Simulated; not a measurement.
## Single-point calculation of WO$_{3}$

System: WO$_{3}$ (P6/mmm, 12 atoms in the cell).
Method: DFT PBE, scalar-relativistic, plane waves, PAW, PAW set soft_1, no spin polarisation.

The structure derives from an entry of the Crystallography Open Database. Figures and captions count atoms from 1; the log counts them from 0 in places.

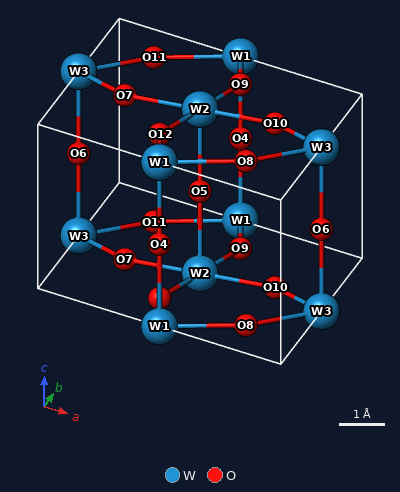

*The structure as given in the input (ball-and-stick view of the cell of the calculation, seen slightly off an axis; atoms are numbered from 1 in the order of the input). An atom can appear more than once, as a periodic image.*

Near neighbours in the periodic cell (some may lie outside the picture): W has 6 O at 1.93 Å; O has 2 W at 1.93 Å.

### Input file
```yaml
crystal:
  lattice:
    - [7.5038113375, 0.0, 0.0]
    - [-3.7519056688, 6.4984912434, 0.0]
    - [0.0, 0.0, 3.8578648176]
  atoms:
    - { symbol: W, position: [0.5, 0.0, 0.0] }
    - { symbol: W, position: [0.5, 0.5, 0.0] }
    - { symbol: W, position: [0.0, 0.5, 0.0] }
    - { symbol: O, position: [0.5, 0.0, 0.5] }
    - { symbol: O, position: [0.5, 0.5, 0.5] }
    - { symbol: O, position: [1.0, 0.5, 0.5] }
    - { symbol: O, position: [0.2145052471, 0.4290104941, 0.0] }
    - { symbol: O, position: [0.7854947529, 0.2145052471, 0.0] }
    - { symbol: O, position: [0.5709895059, 0.7854947529, 0.0] }
    - { symbol: O, position: [0.7854947529, 0.5709895059, 0.0] }
    - { symbol: O, position: [0.2145052471, 0.7854947529, 0.0] }
    - { symbol: O, position: [0.4290104941, 0.2145052471, 0.0] }
basis:
  ecutwfc: 520.0
kpoints:
  mp_grid: { grid: [6, 6, 8] }
hamiltonian:
  xc: pbe
  pseudopotentials: { kind: paw, paw: { folder: soft_1 } }
scf:
  occupations: { method: gaussian, width: 0.05 }
output:
  forces: true
  stress: true
  eigenvalues: true
  write_density: true
  write_potential: true
  elf: true
  volumetric_format: npy
```

Hardware: 4 threads of Arm Neoverse V1, 24 GiB of memory available, shared host.

Launch command:
```bash
dft run input.yaml --threads 4 --pin off --max-ram 8192MiB --backend cpu --events-out ev --progress --plain --runs-dir out
```

### Log
```
Engine: dft, aarch64-unknown-linux-gnu
Pseudopotentials: kind: paw
Pseudopotential: W, paw, valence charge 14, recommended cutoff 420 eV (normal), [file]
Pseudopotential: O, paw, valence charge 6, recommended cutoff 420 eV (normal), [file]
Functional definition: PBE
  parameter kappa = 0.804
  parameter beta = 0.06672455060314922
  exchange = pbe_x(kappa = kappa, mu = beta*pi^2/3)
  correlation = pbe_c(beta = beta)
Crystal: 12 atoms, lattice volume = 188.123 Å³
Basis set: ecut = 520 eV, 5043 PW (Γ), exchange–correlation on 120×120×60 points (8 copies of the dense FFT grid, shifted against one another)
Bands: 60, of which v1, the nominal top of the filled ones, is band 48 counted from 1 (47 counted from 0)
Symmetry: 24 space group operations
Space group: P6/mmm (ITA 191), of the structure as read, at distance tolerance 5.7e-5 Å
k-points: 35 of 288
Non-local potential: W, projectors of the file, l = 0: 3, l = 1: 2, l = 2: 2, l = 3: 1
Non-local potential: O, projectors of the file, l = 0: 2, l = 1: 2, l = 2: 1
PAW form: soft (Blöchl's): semilocal exchange-correlation on the pseudo side does not see the compensation charge
PAW one-centre angular grid: W, 590 points (default); XC on 64 Gauss nodes
PAW one-centre angular grid: O, 110 points (default); XC on 64 Gauss nodes
Initial density: superposition of atomic densities (chi_scale 0.1, normalization cell, long waves kept (reshape's long-wave potential 0.06 eV rms))
Initial wavefunctions: pseudopotential atomic-orbital guess
Functional: x = pbe(κ = 0.804, μ = 0.2195149727645171), c = pbe(β = 0.06672455060314922)
SCF iter   1: F=—  HF=-36274.012214 eV  |F-HF|=—  |Δ(HF+E_count)|=         —  Δρ=1.22e-1  dr2=2.89e1  ethr=3.10e-3  ⟨swp⟩=5.7  Hψ=7425  notcnv=0  defer=3
preconditioner: auto → Resta (q_TF=auto, 2.439 Å⁻¹)  ε∞=4.5  [insulator: Δε(μ)=2.838 eV  Ē_g=12.235 eV  σ=0.050 eV  W_gap=1.00  n_scr=44 (ndim 8)  ℏωp=23.0 eV  f_vac=0.205  D(μ)=0.00/eV (n_scr^D=0)  ε∞_Penn≈4.5]
SCF iter   2: F=—  HF=-36268.848868 eV  |F-HF|=—  |Δ(HF+E_count)|=    5.16e0  Δρ=6.24e-2  dr2=4.93e0  ethr=3.10e-3  ⟨swp⟩=3.8  Hψ=5732  notcnv=0  defer=117
preconditioner: auto → LDOS  [metal: Δε(μ)=0.029 eV  Ē_g=10.564 eV  σ=0.050 eV  W_gap=0.31  n_scr=44 (ndim 8)  ℏωp=23.0 eV  f_vac=0.221  D(μ)=3.12/eV (n_scr^D=14)  β→1.0]
SCF iter   3: F=—  HF=-36268.153044 eV  |F-HF|=—  |Δ(HF+E_count)|=   6.96e-1  Δρ=1.53e-2  dr2=5.07e-1  ethr=3.10e-3  ⟨swp⟩=2.1  Hψ=3645  notcnv=0  defer=105
SCF iter   4: F=—  HF=-36268.099221 eV  |F-HF|=—  |Δ(HF+E_count)|=   5.38e-2  Δρ=3.67e-3  dr2=4.94e-2  ethr=5.28e-4  ⟨swp⟩=2.0  Hψ=3307  notcnv=0  defer=105
SCF iter   5: F=—  HF=-36268.084653 eV  |F-HF|=—  |Δ(HF+E_count)|=   1.46e-2  Δρ=1.28e-3  dr2=5.60e-3  ethr=5.14e-5  ⟨swp⟩=2.0  Hψ=3223  notcnv=0  defer=105
SCF iter   6: F=—  HF=-36268.083356 eV  |F-HF|=—  |Δ(HF+E_count)|=   1.30e-3  Δρ=2.24e-4  dr2=1.10e-4  ethr=5.84e-6  ⟨swp⟩=3.0  Hψ=4222  notcnv=0  defer=105
SCF iter   7: F=—  HF=-36268.083325 eV  |F-HF|=—  |Δ(HF+E_count)|=   3.12e-5  Δρ=9.11e-5  dr2=2.03e-5  ethr=1.15e-7  ⟨swp⟩=2.0  Hψ=2873  notcnv=0  defer=105
SCF iter   8: F=—  HF=-36268.082971 eV  |F-HF|=—  |Δ(HF+E_count)|=   3.54e-4  Δρ=4.07e-5  dr2=2.78e-6  ethr=2.11e-8  ⟨swp⟩=2.1  Hψ=3429  notcnv=0  defer=105
SCF iter   9: F=-36268.082970 eV  HF=-36268.082970 eV  |F-HF|=2.48e-8  |Δ(HF+E_count)|=   4.04e-7  Δρ=5.50e-6  dr2=3.81e-8  ethr=1.04e-10  ⟨swp⟩=14.8  Hψ=16004  notcnv=0
SCF 1 converged in 9 iterations: F = -36268.082970 eV  dr2 = 3.81e-8
  greatest PAW one-centre occupation: 1.000 electrons in one spin orbital (limit 2), on the W atom at site 2 (counted from 0), in its partial waves of l = 0
WARN: The output density's exchange-correlation potential varies sharply where the density is thin. Do not read a vacuum level from v_tot or v_xc, or from such a field of the output density. On a cell that repeats whose density bears no net charge and no dipole along the vacuum's axis use v_es (v_loc + v_h of the components); under efield.dipole_correction with no amplitude use v_es + v_field, which holds any external_charges[].barrier, or the levels of the report's work_function block, which leave it out; under a non-zero efield.amplitude the vacuum is tilted and has no level; on a cell that repeats and bears such a dipole with no correction it is tilted too, and efield.dipole_correction with no amplitude gives each side of its ramp a level where efield: is served; in a cell that repeats whose density bears a net charge (total_charge, or a fill off its count) it is curved and has none; of a slab under crystal.periodic whose density bears no net charge use v_es, which has a level on each side, short of where the two are joined; of another it falls or rises all the way out and has none; of a slab beside external_charges read slab_vacuum_level instead, which it has where they leave it neutral. The grid or the basis barely resolves most such structure, and the values can differ between equally converged runs; as a rule a tighter scf.convergence.dr2_threshold does not remove it. Where the density itself ripples (under the LDA too) a higher basis.ecutwfc lessens it. The files hold the spikes' plane waves up to the density's cutoff. Files: v_tot_of_output_density and the like, and their columns of v_z.tsv (output.write_potential); v_xc_of_output_density and the like, and their columns of v_comp_z.tsv (output.write_potential_components). Measured: with its Gaussian average of σ = 0.25 Å subtracted twice, the exchange-correlation potential is over 0.1 eV at 672 of the grid points where the equally averaged density (valence and model cores) is under 1e-3 e/Å³, and 1.99 eV at the most among them, at an averaged density of 7.2e-4 e/Å³. The input density's (outcome.potential() and, of a run that writes arrays, v_tot and v_xc) is over 0.1 eV, so measured, at 672 points of its own thin density, 1.99 eV at the most. See output.write_potential in the manual, Limitations
SCF converged after 9 iterations
Free energy (F): -36268.082970 eV
Harris-Foulkes:  -36268.082970 eV  (|F-HF|=2.48e-8)
Internal energy: -36268.082970 eV  (E = F + TS)
E sigma→0 (E₀):  -36268.082970 eV
Fermi energy:    4.639884 eV
--- Per-component energies (eV) ---
  E_band       = -1211.817523
  E_kinetic    = 2740.445571
  E_local      = -10109.226484  (includes V_loc(G=0)·N_el)
  E_nonlocal   = 395.927609
  E_hartree    = 4063.940657
  E_xc         = -1431.883884
  E_vxc        = -1495.050470  (∫ρ·V_xc dr)
  E_paw        = -27194.141887  (= ΣΔE_a)
  E_vpaw       = -871.783779  (= ΣTr[D̂ρ^β])
  E_aug_tail   = 0.002071  (compensation charges beyond the density's cutoff)
  E_ewald      = -4733.146623
  E_smearing   = -0.000000  (= −TS)
  E_closure    = 0.000000  (closes the sum)
  Σ components = -36268.082970   (vs F -36268.082970, Δ=0.00e0)
--- Forces (eV/Å), atoms counted from 1 ---
  atom   1  W      0.00000000     0.00000000     0.00000000
  atom   2  W      0.00000000    -0.00000000     0.00000000
  atom   3  W      0.00000000    -0.00000000     0.00000000
  atom   4  O      0.00000000    -0.00000000     0.00000000
  atom   5  O      0.00000000    -0.00000000     0.00000000
  atom   6  O      0.00000000     0.00000000     0.00000000
  atom   7  O     -0.00000000     0.21621006     0.00000000
  atom   8  O     -0.18724340     0.10810503     0.00000000
  atom   9  O     -0.18724340    -0.10810503     0.00000000
  atom  10  O      0.00000000    -0.21621006     0.00000000
  atom  11  O      0.18724340    -0.10810503     0.00000000
  atom  12  O      0.18724340     0.10810503     0.00000000
  max |Σ_I F_I| component: 0.00e0 eV/Å
--- Stress (GPa, compression-positive) ---
       -4.923329      -0.000000       0.000000
       -0.000000      -4.923329       0.000000
        0.000000       0.000000      -5.013783
  P = ⅓ Tr σ = -4.9535 GPa (-49.535 kbar)
--- Band table (eV; the first three rows and the last of 35) ---
  k-point 0: bands = ["-70.5752", "-70.5747", "-70.5747", "-34.7751", "-34.7751", "-34.7643", "-34.7255", "-34.7141", "-34.7085", "-34.7085", "-34.6729", "-34.6729", "-13.9555", "-13.4982", "-13.4982", "-13.1524", "-13.1271", "-13.1271", "-12.1482", "-12.0174", "-12.0174", "-2.3876", "-2.2377", "-2.2377", "-0.9302", "0.8149", "1.0746", "1.0746", "1.2610", "1.4257", "1.5480", "1.5480", "1.6351", "1.8659", "1.8659", "2.0511", "2.0511", "2.5570", "2.5570", "2.8361", "3.2264", "3.2264", "3.2779", "3.2779", "3.2800", "3.3219", "3.3353", "3.3353", "4.9532", "5.0476", "5.0476", "6.6793", "6.6793", "8.1693", "8.1693", "8.1939", "8.5266", "10.0449", "10.0449", "10.1621"]
  k-point 1: bands = ["-70.5753", "-70.5747", "-70.5747", "-34.7746", "-34.7746", "-34.7638", "-34.7251", "-34.7227", "-34.7170", "-34.7170", "-34.6724", "-34.6724", "-13.8897", "-13.4004", "-13.4004", "-13.0537", "-13.0537", "-13.0483", "-12.1434", "-12.0130", "-12.0130", "-2.3857", "-2.2359", "-2.2359", "-0.9185", "0.2895", "0.5921", "0.5921", "0.7531", "1.1407", "1.1407", "1.3980", "1.5291", "1.5291", "1.8932", "2.0619", "2.0619", "2.7795", "2.8168", "2.8168", "2.8826", "3.0524", "3.0524", "3.1215", "3.1215", "3.1418", "3.2688", "3.2688", "5.6554", "5.7316", "5.7316", "6.6868", "6.6868", "8.2943", "8.2943", "8.3170", "8.6936", "10.4704", "10.4704", "10.6784"]
  k-point 2: bands = ["-70.5753", "-70.5748", "-70.5748", "-34.7734", "-34.7734", "-34.7625", "-34.7433", "-34.7374", "-34.7374", "-34.7239", "-34.6713", "-34.6713", "-13.7773", "-13.2921", "-13.2921", "-12.7164", "-12.7129", "-12.7129", "-12.1317", "-12.0024", "-12.0024", "-2.3812", "-2.2352", "-2.2352", "-0.8923", "-0.5976", "-0.4270", "-0.4270", "-0.4100", "-0.0929", "-0.0929", "1.2832", "1.4047", "1.4047", "2.0465", "2.0763", "2.0763", "2.1699", "2.2405", "2.2405", "2.3831", "2.9356", "2.9356", "3.2568", "3.2568", "3.7403", "3.7658", "3.7658", "6.7000", "6.7000", "6.8309", "6.8914", "6.8914", "8.6822", "8.6822", "8.7010", "8.8231", "10.8109", "10.8109", "11.4005"]
  k-point 34: bands = ["-70.5752", "-70.5752", "-70.5749", "-34.7692", "-34.7692", "-34.7661", "-34.7623", "-34.7498", "-34.7498", "-34.7128", "-34.7128", "-34.6794", "-13.2299", "-13.2299", "-12.8954", "-12.4418", "-12.3867", "-12.3867", "-12.0298", "-12.0298", "-11.9997", "-2.4558", "-2.4558", "-2.4516", "-1.4082", "-1.4082", "-1.1914", "-0.5900", "-0.5900", "-0.4763", "0.0659", "0.0659", "0.2342", "0.2342", "0.4127", "0.6828", "0.6828", "0.7912", "1.6408", "3.1490", "3.1490", "3.2960", "3.2960", "3.5565", "3.6480", "4.0003", "4.1166", "4.1166", "6.7585", "8.0996", "8.0996", "8.4228", "8.4228", "8.5461", "8.9888", "9.1163", "9.1163", "11.7744", "12.7034", "12.7034"]
```

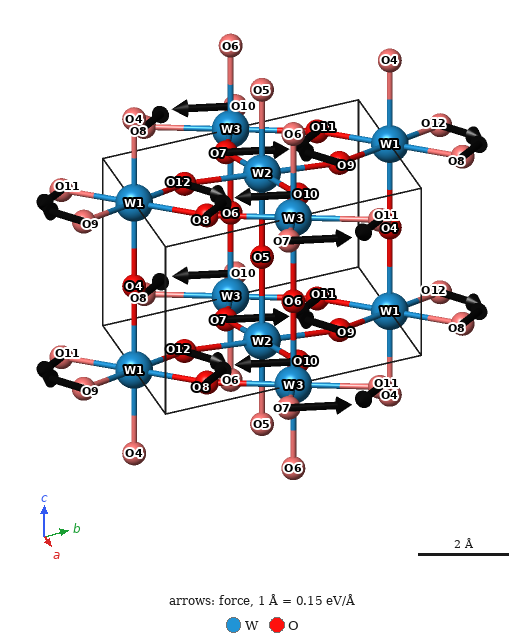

*Forces on the atoms as black arrows (ball-and-stick view of the cell of the calculation, seen slightly off an axis; neighbours outside the cell are drawn fainter; atoms are numbered from 1 in the order of the input).*

The largest act on O7, O8, O9, O10, O11, O12 (0.22 eV/Å). The geometry is not a stationary point of this energy.

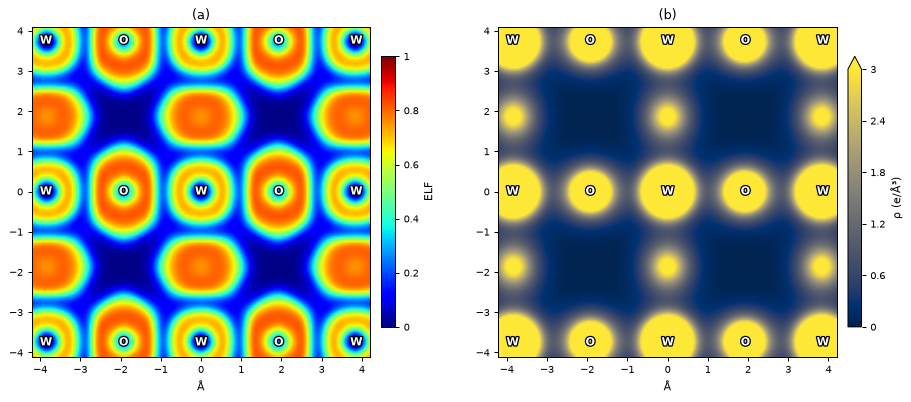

*(a) ELF; (b) valence charge density (pseudo) on the (11̄0) plane of the conventional cell.*

W–O (1.93 Å): ρ is about 1 e/Å³ halfway; the ELF peaks at about 0.80 in the valence shell of O, 0.6 Å from its nucleus, and drops to about 0.25 between the two atoms. Away from the nuclei the density in this plane falls to 0.02 e/Å³ at its lowest. The strong features right at W lie inside the PAW spheres (semicore, d or f shells) and say nothing about bonding. Core electrons are frozen (PAW), so the fields are smoothed inside the atomic spheres.

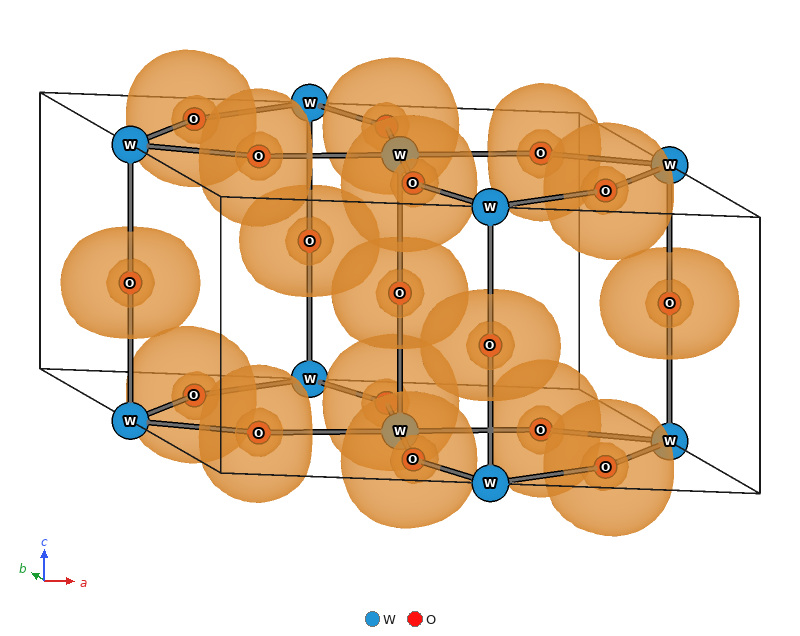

*Isosurface of the electron localisation function at 0.65 (orange), seen slightly off an axis. Only the valence region is drawn (cores and ρ < 0.01 e/Å³ removed). Sticks mark near contacts. The outline is the cell set on symmetry axes.*

Along the contacts the grid gives the following. W–O (1.93 Å): the ELF peaks at about 0.80 in the valence shell of O, 0.6 Å from its nucleus, and drops to about 0.25 between the two atoms.

### Summary

| quantity | value |
| --- | --- |
| outcome | converged |
| space group (tolerance 0.01 Å) | P6/mmm (191) |
| electrons treated | 96 |
| free energy | −36268.0830 eV |
| Fermi energy | 4.640 eV |
| gap on the k-point mesh | 0.63 eV |
| pressure | −4.95 GPa |
| largest force (length of the vector) | 0.216 eV/Å |
| wall time | 15 s (CPU time 59 s) |
| peak memory | 0.88 GiB |

### Notes

Warnings of the run: the exchange-correlation potential is rough where the density is thin. Spin–orbit coupling is left out, which matters for W.
